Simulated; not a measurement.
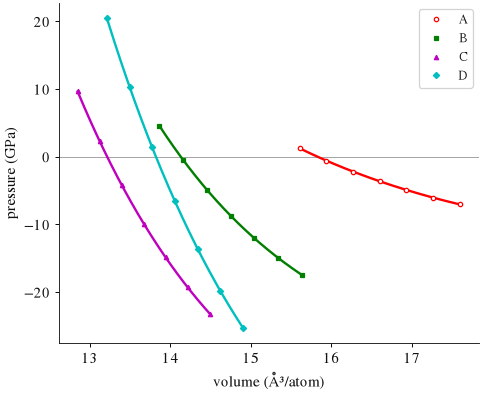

Plotted: pressure against volume, with one curve for each element, for Al, Ir, Pd and Rh (all in space group Fm-3m (No. 225)). The labels are replaced by letters.

Method: all-electron LAPW DFT, no spin polarisation; energies at scaled volumes of the given cell, shape and fractions fixed, counted from the fit's minimum, third-order Birch-Murnaghan fit. Level: LDA.

| setting | value |
| --- | --- |
| occupations | Fermi–Dirac |
| smearing width | 0.05 eV |
| potentials | all electron LAPW, scalar relativistic |

Question: Which letter stands for which compound?

Answer: A: Al; B: Pd; C: Rh; D: Ir.

Cost: 4 timed runs behind this (LDA equation of state) took 17 s to 1.7 min of wall time each, on one thread of various AMD EPYC and Arm Neoverse processors. The hosts were shared with other jobs. The program was a development build.
